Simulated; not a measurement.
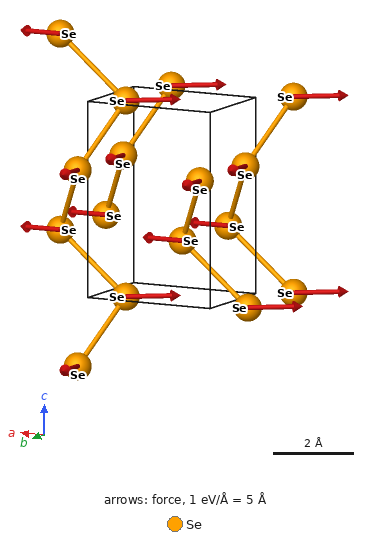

Starting geometry of a crystal of Se (set up in P3_121) with the computed forces as red arrows. The picture is a ball-and-stick view of the cell of the calculation, seen from a free direction.

The run lets cell and atoms move.

Theory: Kohn-Sham DFT of a periodic cell, PBEsol, built-in PAW.

The input:
```yaml
crystal:
  lattice:
    - [4.3662, 0.0, 0.0]
    - [-2.1831, 3.781240118, 0.0]
    - [0.0, 0.0, 4.9536]
  atoms:
    - { symbol: Se, position: [0.7746, 0.7746, 0.0] }
    - { symbol: Se, position: [0.0, 0.2254, 0.6666666667] }
    - { symbol: Se, position: [0.2254, 0.0, 0.3333333333] }
hamiltonian:
  xc: pbesol
  pseudopotentials: { kind: paw }
kpoints:
  mp_grid: { grid: [7, 7, 6] }
scf:
  occupations: { method: fermi_dirac, width: 0.05 }
output:
  forces: true
  stress: true
relax:
  f_tol: 0.01
  max_steps: 40
  cell: { stress_tol: 0.05 }
```

Command:
```bash
dft run input.yaml --threads 2 --pin off --max-ram 5120MiB --backend cpu --events-out ev --progress --plain --runs-dir out
```

Question: What follows when this structure is relaxed?

Answer: It isn't relaxed: the largest force vector, on Se atoms, is 0.29 eV/Å. The atoms end up moving mostly along the starting forces (cosine between the two patterns 1.00). The largest moves relative to the cell, 0.094 Å, are those of Se atoms. Cell: a = b 4.366 → 4.038 Å (−7.5 %), c 4.954 → 5.123 Å (+3.4 %). Volume −11.6 %. Some distances before and after: Se–Se 2.373 → 2.437 Å. The space group stays P3_121 (No. 152). The energy falls by 23.8 meV per atom in 4 accepted moves (6 points after the start). The largest force component goes from 0.29 to under 0.0001 eV/Å. The pressure goes from 0.17 to 0.00 GPa. The line search rejected the trial step at point 4 of the run, counted from 0. At 1 point the geometry stayed and the basis and grid were re-selected for the new cell (energy shift of 0.3 meV per atom at most each time). The run took 12 s on 2 threads of INTEL(R) XEON(R) PLATINUM 8581C CPU @ 2.10GHz (Emerald Rapids), with other jobs on the host, peak memory 0.43 GiB.
